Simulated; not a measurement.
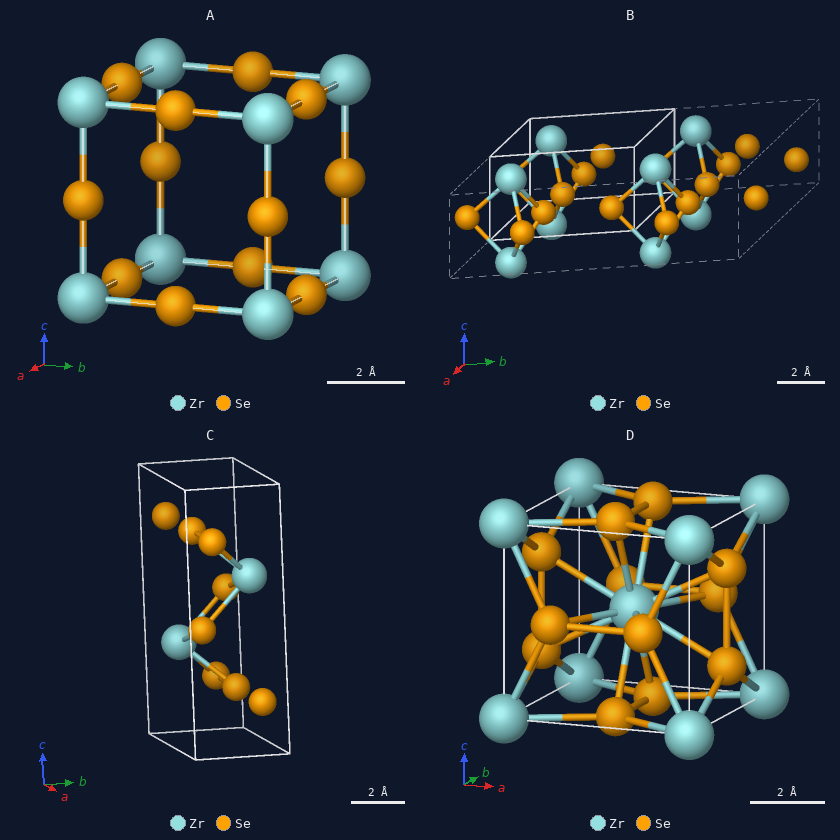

Four structures of ZrSe3, each relaxed to rest (conventional cells in solid outline, small ones repeated, each panel with its own scale). Method: DFT PBE, scalar-relativistic, plane waves, PAW, without spin polarisation.

**Give the type and space group of each panel.**

A: ReO₃ type, Pm-3m; B: 4 atoms a cell on a primitive hexagonal lattice, P-6m2; C: 8 atoms a cell on a primitive monoclinic lattice, P2_1/m; D: Cr₃Si (A15) type, Pm-3n.

**Rank them by energy, lowest first.**

C, then D (+389 meV/atom), B (+400 meV/atom) and A (+547 meV/atom), energies at zero smearing.

**Collect the results in a table.**

| panel | structure | E − E(lowest) (meV/atom) | volume (Å³/atom) | gap (eV) |
| --- | --- | --- | --- | --- |
| C | P2_1/m | 0 | 26.4 | 0.45 |
| D | Pm-3n | 389 | 19.7 | metal |
| B | P-6m2 | 400 | 32.3 | metal |
| A | Pm-3m | 547 | 35.9 | metal |

Some of these may be structure types tried for this composition rather than known phases, and the most stable form need not be among them. Gaps are taken on the k-mesh, the band path or extra points of each run.

Run times: 4 timed runs behind this (PBE cell relaxation; inputs of 4 to 8 atoms) took 29 s to 3.9 min of wall time each, on one thread of AMD EPYC 7R43 (Zen 3) or Intel Xeon 6975P-C (Granite Rapids). The hosts were shared, so the times are rough. The program was a development build.
